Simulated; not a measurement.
**Single-point calculation, with input and output: ZrN (part 2 of 2)**

The same run, continued: ZrN (slab, 24 atoms in the cell); DFT PBE+D3(BJ), scalar-relativistic, plane waves, PAW, no spin polarisation; cutoff 420 eV, 4×4×1 k-mesh, Gaussian smearing of 0.1 eV. The structure derives from an entry of the Crystallography Open Database. It belongs to a series of runs on one base structure; here: the slab at its places in the relaxed adsorbed structure.

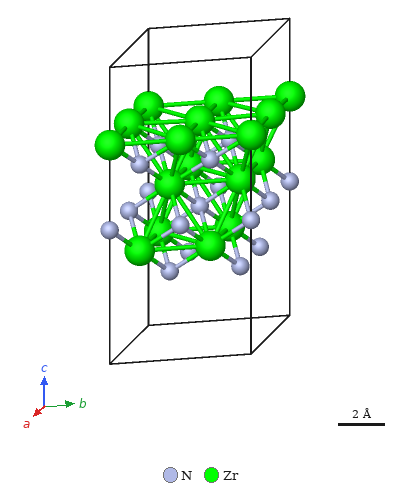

*The structure as given in the input (ball-and-stick view of the cell of the calculation, with the vacuum cut short, seen slightly off an axis).*

Output, continued
```
  k-point 1: bands = ["-48.1349", "-48.0613", "-48.0429", "-48.0283", "-48.0275", "-47.9631", "-47.9251", "-47.9207", "-46.8970", "-46.8277", "-46.8135", "-46.8129", "-26.7911", "-26.7825", "-26.7436", "-26.7189", "-26.5157", "-26.5122", "-26.5077", "-26.2345", "-26.2183", "-26.2072", "-26.1718", "-26.1637", "-26.1169", "-26.0511", "-26.0424", "-25.9977", "-25.9890", "-25.9455", "-25.9005", "-25.8969", "-25.8753", "-25.8015", "-25.7832", "-25.6927", "-25.3917", "-25.3912", "-25.3434", "-25.0495", "-24.9293", "-24.9068", "-24.9067", "-24.8656", "-24.8647", "-24.7647", "-24.7434", "-24.6357", "-14.2509", "-13.9788", "-13.9508", "-13.9497", "-13.2415", "-13.1227", "-13.0858", "-13.0813", "-10.3836", "-10.1234", "-10.0565", "-10.0564", "-5.3274", "-5.2898", "-5.2810", "-5.2620", "-4.2076", "-4.1930", "-4.1004", "-4.0970", "-3.9472", "-3.9095", "-3.8349", "-3.8071", "-3.5870", "-3.5713", "-3.5702", "-3.0683", "-3.0069", "-2.9908", "-2.9842", "-2.9480", "-2.9471", "-2.8309", "-2.5141", "-2.4251", "-1.3138", "-1.0407", "-1.0316", "-0.2546", "-0.1760", "-0.1729", "-0.1672", "0.0944", "0.4699", "0.4746", "0.6441", "0.7442", "0.9070", "0.9958", "1.0713", "1.0722", "1.0905", "1.1143", "1.2934", "1.3003", "1.7170", "1.9391", "2.0298", "2.1915", "2.2459", "2.7933", "2.9832", "3.0049", "3.0896", "3.1765", "3.5323", "3.9105", "3.9249", "3.9858", "4.0019", "4.1086", "4.2212", "4.3387", "4.3746", "4.3866", "4.4915", "4.6004"]
  k-point 2: bands = ["-48.0975", "-48.0917", "-48.0467", "-48.0276", "-48.0272", "-47.9595", "-47.9336", "-47.9207", "-46.8628", "-46.8622", "-46.8135", "-46.8129", "-26.6919", "-26.6819", "-26.6365", "-26.6256", "-26.4626", "-26.4616", "-26.3769", "-26.3753", "-26.3252", "-26.3211", "-26.1425", "-26.1214", "-26.1030", "-26.0746", "-26.0381", "-26.0304", "-25.9796", "-25.9766", "-25.9706", "-25.9624", "-25.9479", "-25.9234", "-25.7663", "-25.7292", "-25.2987", "-25.2981", "-25.0587", "-25.0577", "-24.9850", "-24.9843", "-24.9769", "-24.9762", "-24.9000", "-24.8996", "-24.7008", "-24.7006", "-13.9658", "-13.9592", "-13.8235", "-13.8208", "-13.2783", "-13.2728", "-13.1741", "-13.1675", "-10.2950", "-10.2949", "-10.0895", "-10.0893", "-4.9274", "-4.8917", "-4.8589", "-4.8512", "-4.3769", "-4.3263", "-4.1640", "-4.1339", "-3.9538", "-3.9164", "-3.7490", "-3.7192", "-3.6349", "-3.6292", "-3.5796", "-3.5723", "-3.2056", "-3.1999", "-3.0193", "-3.0155", "-2.8942", "-2.8856", "-2.5325", "-2.5277", "-0.7615", "-0.7598", "-0.7595", "-0.7483", "-0.0838", "-0.0727", "0.3479", "0.3672", "0.4137", "0.4210", "0.4720", "0.5101", "0.8067", "0.8256", "0.9141", "0.9148", "0.9237", "0.9351", "1.0116", "1.0143", "1.9121", "1.9460", "2.1030", "2.1878", "2.6864", "2.7595", "2.7947", "2.8393", "2.8518", "2.8915", "3.4244", "3.5159", "3.5328", "3.5450", "3.8111", "3.8268", "4.2650", "4.3057", "4.4056", "4.4247", "4.7969", "4.8356"]
  k-point 9: bands = ["-48.0981", "-48.0911", "-48.0468", "-48.0284", "-48.0264", "-47.9579", "-47.9372", "-47.9187", "-46.8628", "-46.8622", "-46.8135", "-46.8129", "-26.6914", "-26.6818", "-26.6365", "-26.6257", "-26.4629", "-26.4618", "-26.3773", "-26.3749", "-26.3261", "-26.3212", "-26.1431", "-26.1213", "-26.1036", "-26.0752", "-26.0379", "-26.0272", "-25.9801", "-25.9763", "-25.9698", "-25.9631", "-25.9500", "-25.9217", "-25.7678", "-25.7280", "-25.2986", "-25.2982", "-25.0586", "-25.0577", "-24.9849", "-24.9844", "-24.9770", "-24.9761", "-24.8999", "-24.8997", "-24.7008", "-24.7007", "-13.9660", "-13.9587", "-13.8248", "-13.8198", "-13.2772", "-13.2742", "-13.1719", "-13.1696", "-10.2951", "-10.2949", "-10.0895", "-10.0893", "-4.9245", "-4.8925", "-4.8603", "-4.8503", "-4.3816", "-4.3229", "-4.1685", "-4.1301", "-3.9548", "-3.9144", "-3.7549", "-3.7144", "-3.6359", "-3.6279", "-3.5810", "-3.5711", "-3.2042", "-3.2014", "-3.0207", "-3.0134", "-2.8959", "-2.8839", "-2.5346", "-2.5265", "-0.7612", "-0.7598", "-0.7594", "-0.7488", "-0.0833", "-0.0724", "0.3468", "0.3680", "0.4125", "0.4215", "0.4677", "0.5147", "0.8078", "0.8248", "0.9141", "0.9148", "0.9233", "0.9362", "1.0126", "1.0139", "1.9179", "1.9460", "2.0939", "2.1932", "2.6862", "2.7603", "2.7938", "2.8355", "2.8546", "2.8950", "3.4237", "3.5184", "3.5356", "3.5394", "3.8147", "3.8252", "4.2689", "4.3045", "4.4079", "4.4183", "4.7936", "4.8392"]
```

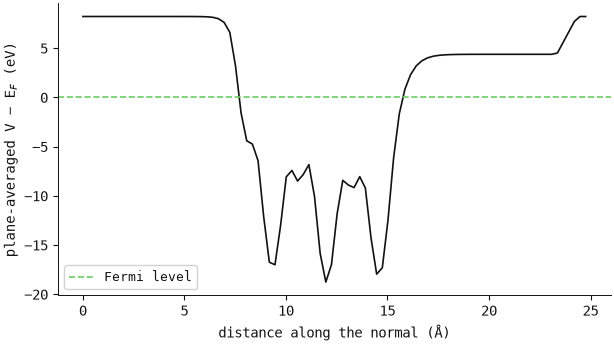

*Plane average of the electrostatic potential energy of an electron across the cell, from the Fermi level.*

The vacuum level lies 4.39 eV above the Fermi level on the upper side and 8.23 eV on the lower.

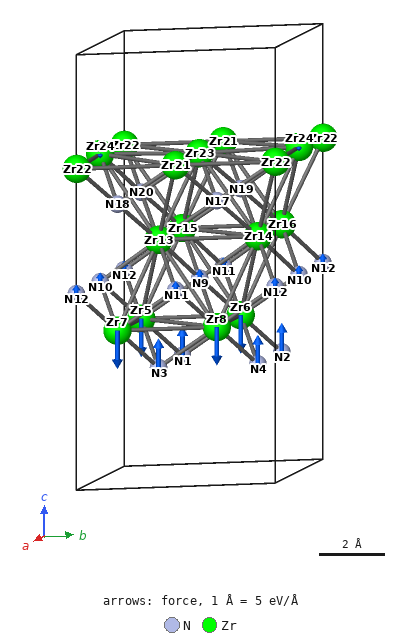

*Forces on the atoms as blue arrows (ball-and-stick view of the cell of the calculation, with the vacuum cut short, seen slightly off an axis; atoms are numbered from 1 in the order of the input); the smallest are left out.*

The largest act on Zr5, Zr6, Zr7 (6.04 eV/Å); Zr8 (6.03 eV/Å); N1 (4.58 eV/Å); N2, N3, N4 (4.57 eV/Å). The geometry is not a stationary point of this energy.

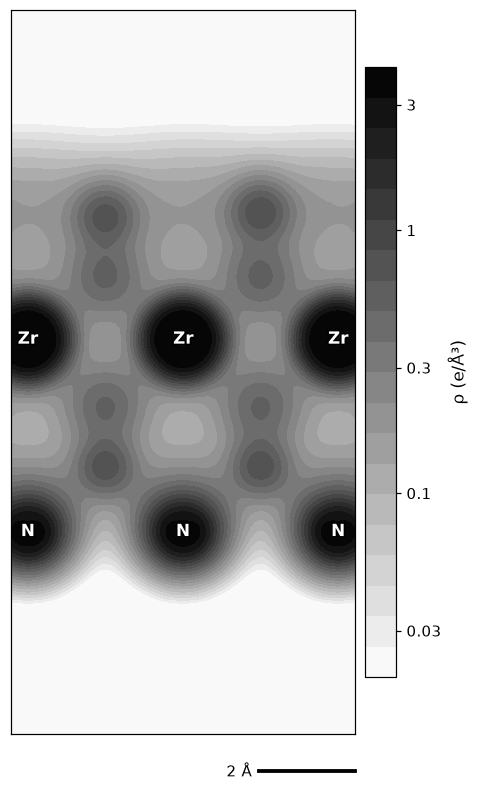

*Valence pseudo-density on the (010) plane of the calculation cell, a cut from vacuum to vacuum.*

The section cuts through N and Zr sites. Zr–Zr (3.23 Å): ρ at the midpoint is about 0.17 e/Å³. The density dies away to nearly zero in the vacuum. In a PAW calculation such maps are meaningful between the atoms, not at the nuclei.

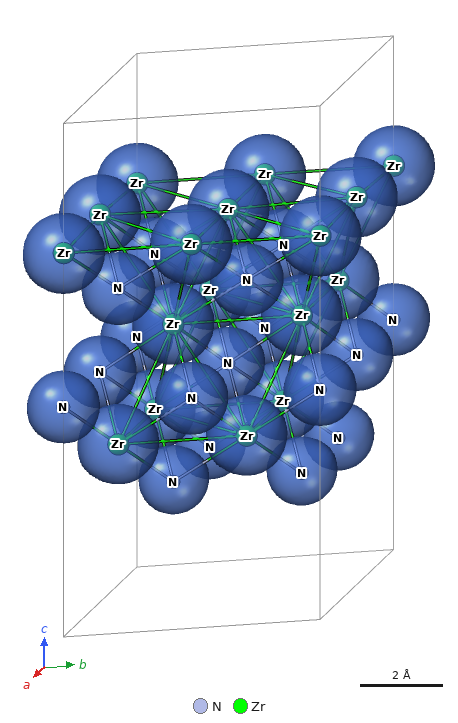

*Isosurface of the valence electron density at 0.6 e/Å³ (blue), seen slightly off an axis. Sticks mark near contacts.*

At this value the density breaks into separate islands; it holds about 70 % of the electrons treated as valence (semicore included). It is pinched off along the Zr–N (2.25 Å), Zr–Zr (3.15 Å), Zr–N (2.29 Å) and Zr–Zr (3.20 Å) contacts. On the grid the lowest density along these lines, outside the cores, is 0.48 e/Å³ (Zr–N, 2.25 Å), 0.18 e/Å³ (Zr–Zr, 3.15 Å), 0.46 e/Å³ (Zr–N, 2.29 Å) and 0.19 e/Å³ (Zr–Zr, 3.20 Å).

This output came from the following input.

The input
```yaml
crystal:
  lattice:
    - [6.4475937667, 0.0, 0.0]
    - [-3.2237968834, 5.5837799953, 0.0]
    - [0.0, 0.0, 25.0388478322]
  atoms:
    - { symbol: "N", position: [0.1666666667, 0.3333333333, 0.3195035193] }
    - { symbol: "N", position: [0.1666666667, 0.8333333333, 0.3195035193] }
    - { symbol: "N", position: [0.6666666667, 0.3333333333, 0.3195035193] }
    - { symbol: "N", position: [0.6666666667, 0.8333333333, 0.3195035193] }
    - { symbol: Zr, position: [0.3333333333, 0.1666666667, 0.372066224] }
    - { symbol: Zr, position: [0.3333333333, 0.6666666667, 0.372066224] }
    - { symbol: Zr, position: [0.8333333333, 0.1666666667, 0.372066224] }
    - { symbol: Zr, position: [0.8333333333, 0.6666666667, 0.372066224] }
    - { symbol: "N", position: [0.5, 0.5, 0.4246289288] }
    - { symbol: "N", position: [0.5, 0.0, 0.4246289288] }
    - { symbol: "N", position: [0.0, 0.5, 0.4246289288] }
    - { symbol: "N", position: [0.0, 0.0, 0.4246289288] }
    - { symbol: Zr, position: [0.6664793059, 0.3329747964, 0.4791113445] }
    - { symbol: Zr, position: [0.666349345, 0.8334248081, 0.4791847399] }
    - { symbol: Zr, position: [0.166794373, 0.333572637, 0.4787952739] }
    - { symbol: Zr, position: [0.1670697598, 0.8334126447, 0.4791911438] }
    - { symbol: "N", position: [0.8331355082, 0.6662412545, 0.5301803275] }
    - { symbol: "N", position: [0.8316572145, 0.1662062622, 0.5301205748] }
    - { symbol: "N", position: [0.3340874806, 0.6681737793, 0.5302216616] }
    - { symbol: "N", position: [0.3346175896, 0.1662289899, 0.5301281854] }
    - { symbol: Zr, position: [0.0003986271, 0.4987954063, 0.5809364513] }
    - { symbol: Zr, position: [0.0011300131, 0.0021418706, 0.5807887347] }
    - { symbol: Zr, position: [0.4985989025, 0.4988939093, 0.5809120766] }
    - { symbol: Zr, position: [0.4998611684, -0.0003761873, 0.5843330164] }
basis:
  ecutwfc: 420
kpoints:
  mp_grid: { grid: [4, 4, 1] }
hamiltonian:
  xc: pbe
  dispersion: d3bj
scf:
  occupations: { method: gaussian, width: 0.1 }
output:
  forces: true
  eigenvalues: true
  write_density: true
  volumetric_format: npy
efield:
  axis: 3
  dipole_correction: true
  ramp_width: 0.04
```

Launch command:
```bash
dft run input.yaml --threads 4 --pin off --max-ram 10240MiB --backend cpu --events-out ev --progress --plain --runs-dir out
```

Key numbers

| quantity | value |
| --- | --- |
| outcome | converged |
| electrons treated | 204 |
| free energy | −54843.3459 eV |
| work function, top face | 4.39 eV |
| work function, bottom face | 8.23 eV |
| Fermi energy | 1.138 eV |
| gap on the k-point mesh | none (metallic) |
| work function (upper face) | 4.39 eV |
| largest force (length of the vector) | 6.042 eV/Å |
| hardware | 4 threads of Arm Neoverse V1, 24 GiB of memory available, shared host |
| wall time | 49 s (CPU time 3.1 min) |
| peak memory | 2.5 GiB |
